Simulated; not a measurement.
# Two runs on Cr2O3

System: Cr2O3 (R-3c, 10 atoms in the cell).
Method of run 1: DFT r2SCAN, scalar-relativistic, plane waves, PAW, spin-polarised.

The structure derives from an entry of the Crystallography Open Database. Text and figures count atoms from 1; the logs count them from 0 in places.

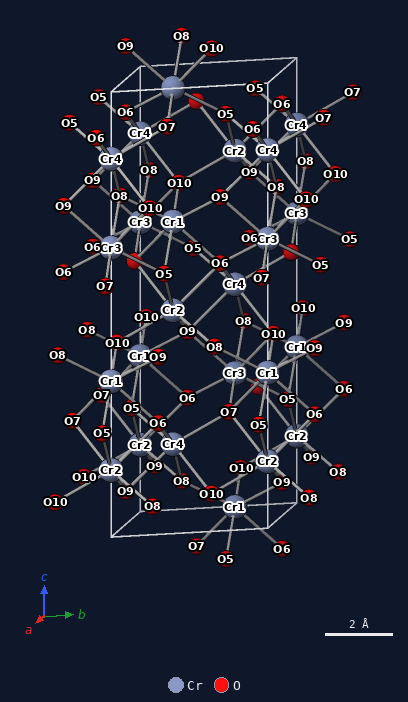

Fig. 1: The structure as given in the input (ball-and-stick view of the cell 3 times as large as that of the calculation, set on its symmetry axes, seen slightly off an axis; bonded neighbours outside the cell are drawn too; atoms are numbered from 1 in the order of the input).

The input, run 1:
```yaml
crystal:
  lattice:
    - [2.4980048255, 1.4422237585, 4.5069451368]
    - [-2.4980048255, 1.4422237585, 4.5069451368]
    - [0.0, -2.8844475169, 4.5069451369]
  atoms:
    - { symbol: Cr, position: [0.3497256891, 0.3497256891, 0.3497256891], spin: 3.0 }
    - { symbol: Cr, position: [0.1502743109, 0.1502743109, 0.1502743109], spin: -3.0 }
    - { symbol: Cr, position: [0.6502743109, 0.6502743109, 0.6502743109], spin: -3.0 }
    - { symbol: Cr, position: [0.8497256891, 0.8497256891, 0.8497256891], spin: 3.0 }
    - { symbol: O, position: [0.5517053457, 0.9482946543, 0.25] }
    - { symbol: O, position: [0.25, 0.5517053457, 0.9482946543] }
    - { symbol: O, position: [0.9482946543, 0.25, 0.5517053457] }
    - { symbol: O, position: [0.4482946543, 0.0517053457, 0.75] }
    - { symbol: O, position: [0.75, 0.4482946543, 0.0517053457] }
    - { symbol: O, position: [0.0517053457, 0.75, 0.4482946543] }
basis:
  ecutwfc: 500
  ecutrho_ratio: 4
kpoints:
  mp_grid: { grid: [6, 6, 6] }
hamiltonian:
  xc: r2scan
scf:
  occupations: { method: gaussian, width: 0.05 }
  lower_state_search: "off"
output:
  forces: true
  stress: true
  eigenvalues: true
  populations: true
magnetization:
  spin_polarized: true
```

Command:
```bash
dft run input.yaml --threads 4 --pin off --max-ram 10240MiB --backend cpu --events-out ev --progress --plain --runs-dir out
```

Hardware: 4 threads of Arm Neoverse V2, 112 GiB of memory available, shared host.

Output, shortened to warnings, some set-up lines, iterations and results (run 1):
```
Basis set: ecut = 500 eV, 2471 PW (Γ), exchange–correlation on 160×160×160 points (64 copies of the dense FFT grid, shifted against one another)
Symmetry: 6 space group operations
k-points: 32 of 216 (time reversal used)
Initial density: superposition of atomic densities (chi_scale 0.1, normalization cell, long waves kept (reshape's long-wave potential 0.00 eV rms))
[...]
SCF iter   1: F=-16948.444471 eV  HF=-16947.093140 eV  |F-HF|=1.35e0  |Δ(HF+E_count)|=         —  Δρ=5.26e-2 (↑5.26e-2 ↓5.26e-2)  dr2=3.93e0  dr2_τ=2.53e-1  dr2_m=1.31e0  …
SCF iter   2: F=-16950.464457 eV  HF=-16948.802829 eV  |F-HF|=1.66e0  |Δ(HF+E_count)|=    1.71e0  Δρ=3.93e-2 (↑3.93e-2 ↓3.93e-2)  dr2=1.09e0  dr2_τ=6.07e-2  dr2_m=8.85e-1  …
SCF iter   3: F=-16950.884614 eV  HF=-16950.191657 eV  |F-HF|=6.93e-1  |Δ(HF+E_count)|=    1.39e0  Δρ=2.49e-2 (↑2.49e-2 ↓2.49e-2)  dr2=3.57e-1  dr2_τ=2.85e-2  dr2_m=3.45e-1  …
SCF iter   4: F=-16951.037488 eV  HF=-16951.009942 eV  |F-HF|=2.75e-2  |Δ(HF+E_count)|=   8.18e-1  Δρ=5.70e-3 (↑5.70e-3 ↓5.70e-3)  dr2=4.32e-2  dr2_τ=2.00e-3  dr2_m=1.00e-2  …
SCF iter   5: F=-16951.046657 eV  HF=-16951.038287 eV  |F-HF|=8.37e-3  |Δ(HF+E_count)|=   2.83e-2  Δρ=3.20e-3 (↑3.20e-3 ↓3.20e-3)  dr2=9.23e-3  dr2_τ=3.32e-4  dr2_m=5.69e-3  …
[... 5 lines ...]
SCF iter  11: F=-16951.049182 eV  HF=-16951.049182 eV  |F-HF|=3.91e-7  |Δ(HF+E_count)|=   1.07e-6  Δρ=1.18e-5 (↑1.18e-5 ↓1.18e-5)  dr2=2.57e-7  dr2_τ=8.25e-9  dr2_m=3.41e-8  …
SCF iter  12: F=-16951.049183 eV  HF=-16951.049182 eV  |F-HF|=2.15e-8  |Δ(HF+E_count)|=   6.32e-7  Δρ=8.02e-6 (↑7.99e-6 ↓8.02e-6)  dr2=1.39e-7  dr2_τ=3.43e-9  dr2_m=8.88e-9  …
SCF iter  13: F=-16951.049183 eV  HF=-16951.049183 eV  |F-HF|=1.84e-8  |Δ(HF+E_count)|=   6.41e-8  Δρ=3.82e-6 (↑3.82e-6 ↓3.82e-6)  dr2=3.23e-8  dr2_τ=8.36e-10  dr2_m=1.87e-9  …
SCF iter  14: F=-16951.049183 eV  HF=-16951.049183 eV  |F-HF|=3.00e-9  |Δ(HF+E_count)|=   8.29e-9  Δρ=1.21e-6 (↑1.21e-6 ↓1.20e-6)  dr2=3.02e-9  dr2_τ=1.04e-10  dr2_m=1.43e-10 …
SCF 1 converged in 14 iterations: F = -16951.049183 eV  dr2 = 3.02e-9
this state was not tested for a lower state beside it, because the mixer in use, unlike msr1, does not test its closes by its own steps (another_mixer; see scf.mixing.algorithm and scf.lower_state_search)
SCF converged after 14 iterations
Magnetization: 0.0000 μB (46.0000 up, 46.0000 down)
Absolute magnetization: 11.9104 μB (∫|ρ↑−ρ↓|, with the PAW one-centre terms)
Spin contamination: 5.8397 ħ² per cell (⟨S²⟩ above its minimum at these occupations)
Per-site moments (μB) at R_I (Å): [(2.3728328350604215, 0.8126001332526624), (-2.3728328237744463, 0.8126001332526626), (-2.372832823774446, 0.8126001332526622), (2.3728328350604238, 0.8126001332526624), (-5.298262959363144e-10, 0.8126001332526622), (-5.298263588756832e-10, 0.8126001332526624), …
Free energy (F): -16951.049183 eV
Harris-Foulkes:  -16951.049183 eV  (|F-HF|=3.00e-9)
Internal energy: -16951.049183 eV  (E = F + TS)
E sigma→0 (E₀):  -16951.049183 eV
Fermi energy:    12.775361 eV
--- Per-component energies (eV) ---
  E_band       = -973.476189
  E_kinetic    = 2420.511474
  E_local      = -7900.698594  (includes V_loc(G=0)·N_el)
  E_nonlocal   = 609.812925
  E_hartree    = 3222.022062
  E_xc         = -987.479909
  E_vxc        = -1426.636863  (∫ρ·V_xc dr)
  E_paw        = -5775.411943  (= ΣΔE_a)
  E_vpaw       = -1209.760631  (= ΣTr[D̂ρ^β])
  E_aug_tail   = 0.006738  (compensation charges beyond the density's cutoff)
  E_vtau       = 89.247433  (kinetic-family band-sum trace: ∫τ·v_τ [+ j·A + Jᵃ·Aᵃ] dr)
  E_ewald      = -8538.530980
  E_core_change = -1.280955  (= ΣΔE_core)
  E_smearing   = -0.000000  (= −TS)
  E_closure    = -0.000000  (closes the sum)
  Σ components = -16951.049183   (vs F -16951.049183, Δ=0.00e0)
--- Forces (eV/Å), atoms counted from 1 ---
  atom   1  Cr     0.00000000    -0.00000000    -0.40565675
  atom   2  Cr     0.00000000     0.00000000     0.40565681
  atom   3  Cr    -0.00000000     0.00000000     0.40565681
  atom   4  Cr    -0.00000000    -0.00000000    -0.40565675
  atom   5  O      0.20326711     0.00000005    -0.00000000
  atom   6  O     -0.10163360     0.17603446    -0.00000000
  atom   7  O     -0.10163351    -0.17603451    -0.00000000
  atom   8  O     -0.20326711     0.00000005    -0.00000000
  atom   9  O      0.10163351    -0.17603451    -0.00000000
  atom  10  O      0.10163360     0.17603446    -0.00000000
  max |Σ_I F_I| component: 1.23e-7 eV/Å
--- Stress (GPa, compression-positive) ---
       -2.561303      -0.000000       0.000000
        0.000000      -2.561303       0.000000
[...]
```

For run 2 the input was changed thus:
```diff
-    - { symbol: Cr, position: [0.6502743109, 0.6502743109, 0.6502743109], spin: -3.0 }
-    - { symbol: Cr, position: [0.8497256891, 0.8497256891, 0.8497256891], spin: 3.0 }
+    - { symbol: Cr, position: [0.6502743109, 0.6502743109, 0.6502743109], spin: 3.0 }
+    - { symbol: Cr, position: [0.8497256891, 0.8497256891, 0.8497256891], spin: -3.0 }
```

Predict how the results change.

With the same functional and potentials, run 2 lies 25.3 meV per atom higher. The gap on the mesh goes from 2.60 to 2.37 eV. The pressure goes from −2.32 to −1.51 GPa. The largest force goes from 0.406 to 0.465 eV/Å. The number of SCF iterations is the same. The irreducible k-points go from 32 to 40. On the same kind of shared host run 2 took about 0.66 times as long.

Output, shortened to warnings, some set-up lines, iterations and results (run 2):
```
Basis set: ecut = 500 eV, 2471 PW (Γ), exchange–correlation on 160×160×160 points (64 copies of the dense FFT grid, shifted against one another)
Symmetry: 6 space group operations
k-points: 40 of 216
Initial density: superposition of atomic densities (chi_scale 0.1, normalization cell, long waves kept (reshape's long-wave potential 0.00 eV rms))
[...]
SCF iter   1: F=-16948.484958 eV  HF=-16946.388004 eV  |F-HF|=2.10e0  |Δ(HF+E_count)|=         —  Δρ=5.43e-2 (↑5.43e-2 ↓5.43e-2)  dr2=3.77e0  dr2_τ=2.60e-1  dr2_m=1.43e0  …
SCF iter   2: F=-16950.247552 eV  HF=-16948.400191 eV  |F-HF|=1.85e0  |Δ(HF+E_count)|=    2.01e0  Δρ=3.98e-2 (↑3.98e-2 ↓3.98e-2)  dr2=1.13e0  dr2_τ=6.43e-2  dr2_m=8.89e-1  …
SCF iter   3: F=-16950.653370 eV  HF=-16949.965017 eV  |F-HF|=6.88e-1  |Δ(HF+E_count)|=    1.56e0  Δρ=2.38e-2 (↑2.38e-2 ↓2.38e-2)  dr2=3.42e-1  dr2_τ=2.79e-2  dr2_m=3.05e-1  …
SCF iter   4: F=-16950.784214 eV  HF=-16950.755048 eV  |F-HF|=2.92e-2  |Δ(HF+E_count)|=   7.90e-1  Δρ=5.95e-3 (↑5.95e-3 ↓5.95e-3)  dr2=4.77e-2  dr2_τ=2.16e-3  dr2_m=1.07e-2  …
SCF iter   5: F=-16950.793398 eV  HF=-16950.784990 eV  |F-HF|=8.41e-3  |Δ(HF+E_count)|=   2.99e-2  Δρ=3.51e-3 (↑3.51e-3 ↓3.51e-3)  dr2=1.14e-2  dr2_τ=3.97e-4  dr2_m=6.71e-3  …
[... 5 lines ...]
SCF iter  11: F=-16950.796050 eV  HF=-16950.796050 eV  |F-HF|=2.46e-7  |Δ(HF+E_count)|=   1.37e-6  Δρ=1.29e-5 (↑1.29e-5 ↓1.29e-5)  dr2=3.25e-7  dr2_τ=9.66e-9  dr2_m=4.73e-8  …
SCF iter  12: F=-16950.796050 eV  HF=-16950.796050 eV  |F-HF|=9.88e-8  |Δ(HF+E_count)|=   4.07e-7  Δρ=8.94e-6 (↑8.90e-6 ↓8.94e-6)  dr2=1.57e-7  dr2_τ=4.38e-9  dr2_m=1.19e-8  …
SCF iter  13: F=-16950.796050 eV  HF=-16950.796050 eV  |F-HF|=2.59e-9  |Δ(HF+E_count)|=   1.33e-7  Δρ=3.49e-6 (↑3.48e-6 ↓3.49e-6)  dr2=2.35e-8  dr2_τ=7.19e-10  dr2_m=1.40e-9  …
SCF iter  14: F=-16950.796050 eV  HF=-16950.796050 eV  |F-HF|=5.51e-9  |Δ(HF+E_count)|=   7.27e-9  Δρ=1.48e-6 (↑1.48e-6 ↓1.48e-6)  dr2=5.05e-9  dr2_τ=1.47e-10  dr2_m=1.40e-10 …
SCF 1 converged in 14 iterations: F = -16950.796050 eV  dr2 = 5.05e-9
this state was not tested for a lower state beside it, because the mixer in use, unlike msr1, does not test its closes by its own steps (another_mixer; see scf.mixing.algorithm and scf.lower_state_search)
SCF converged after 14 iterations
Magnetization: 0.0000 μB (46.0000 up, 46.0000 down)
Absolute magnetization: 11.5827 μB (∫|ρ↑−ρ↓|, with the PAW one-centre terms)
Spin contamination: 5.8641 ħ² per cell (⟨S²⟩ above its minimum at these occupations)
Per-site moments (μB) at R_I (Å): [(2.3440791100225296, 0.8126001332526624), (-2.344079104207998, 0.8126001332526626), (2.344079110022529, 0.8126001332526622), (-2.344079104207998, 0.8126001332526624), (5.753580652412877e-10, 0.8126001332526622), (5.753578526967702e-10, 0.8126001332526624), …
Free energy (F): -16950.796050 eV
Harris-Foulkes:  -16950.796050 eV  (|F-HF|=5.51e-9)
Internal energy: -16950.796050 eV  (E = F + TS)
E sigma→0 (E₀):  -16950.796050 eV
Fermi energy:    12.767218 eV
--- Per-component energies (eV) ---
  E_band       = -971.868622
  E_kinetic    = 2420.885569
  E_local      = -7902.295991  (includes V_loc(G=0)·N_el)
  E_nonlocal   = 610.397580
  E_hartree    = 3223.196658
  E_xc         = -987.427121
  E_vxc        = -1426.440548  (∫ρ·V_xc dr)
  E_paw        = -5775.747552  (= ΣΔE_a)
  E_vpaw       = -1209.992490  (= ΣTr[D̂ρ^β])
  E_aug_tail   = 0.006741  (compensation charges beyond the density's cutoff)
  E_vtau       = 89.181214  (kinetic-family band-sum trace: ∫τ·v_τ [+ j·A + Jᵃ·Aᵃ] dr)
  E_ewald      = -8538.530980
  E_core_change = -1.280955  (= ΣΔE_core)
  E_smearing   = -0.000000  (= −TS)
  E_closure    = -0.000000  (closes the sum)
  Σ components = -16950.796050   (vs F -16950.796050, Δ=0.00e0)
--- Forces (eV/Å), atoms counted from 1 ---
  atom   1  Cr    -0.00000000    -0.00000000    -0.46473526
  atom   2  Cr     0.00000000     0.00000000     0.46473525
  atom   3  Cr     0.00000000     0.00000000     0.46473526
  atom   4  Cr    -0.00000000    -0.00000000    -0.46473525
  atom   5  O      0.11189890    -0.00000002     0.00000001
  atom   6  O     -0.05594943     0.09690731     0.00000001
  atom   7  O     -0.05594947    -0.09690728     0.00000001
  atom   8  O     -0.11189890     0.00000002    -0.00000001
  atom   9  O      0.05594943    -0.09690731    -0.00000001
  atom  10  O      0.05594947     0.09690728    -0.00000001
  max |Σ_I F_I| component: 1.11e-16 eV/Å
--- Stress (GPa, compression-positive) ---
       -0.286345      -0.000000      -0.000000
        0.000000      -0.286345      -0.000000
       -0.000000      -0.000000      -3.951392
[...]
```

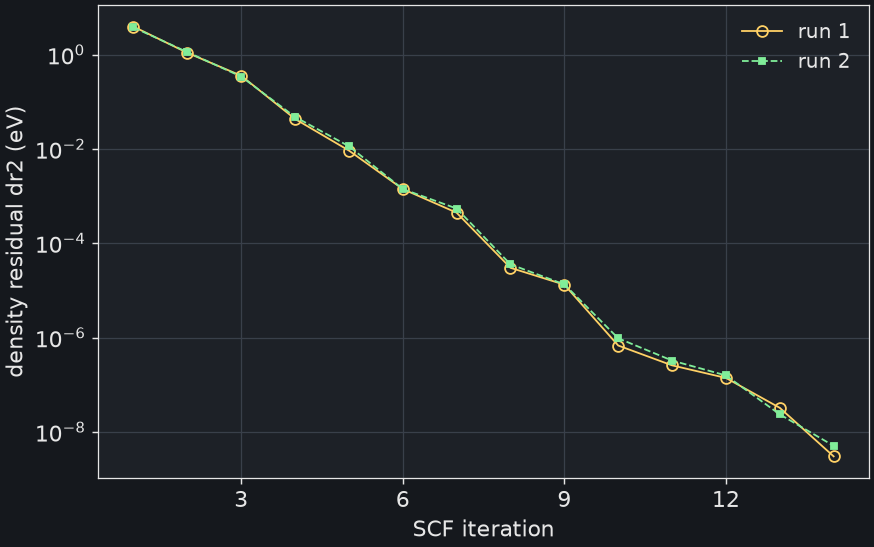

Fig. 2: Convergence of the two runs: density residual dr2 against the SCF iteration. Run 1 takes 14 iterations in all, and run 2 takes 14.

The two runs side by side:

| quantity | run 1 | run 2 |
| --- | --- | --- |
| outcome | converged | converged |
| free energy per atom (eV) | −1695.1049 | −1695.0796 |
| gap on the mesh (eV) | 2.60 | 2.37 |
| net moment of the cell (μB) | 0.00 | 0.00 |
| absolute moment of the cell (μB) | 11.91 | 11.58 |
| pressure (GPa) | −2.32 | −1.51 |
| largest force (eV/Å) | 0.406 | 0.465 |
| SCF iterations | 14 | 14 |
| irreducible k-points | 32 | 40 |
| plane waves at Γ | 2471 | 2471 |
| wall time (shared host) | 40 s | 27 s |

For both runs: Warnings: no lower state was ruled out. Semilocal DFT without U tends to delocalise the d electrons of such compounds and to underestimate the gap.
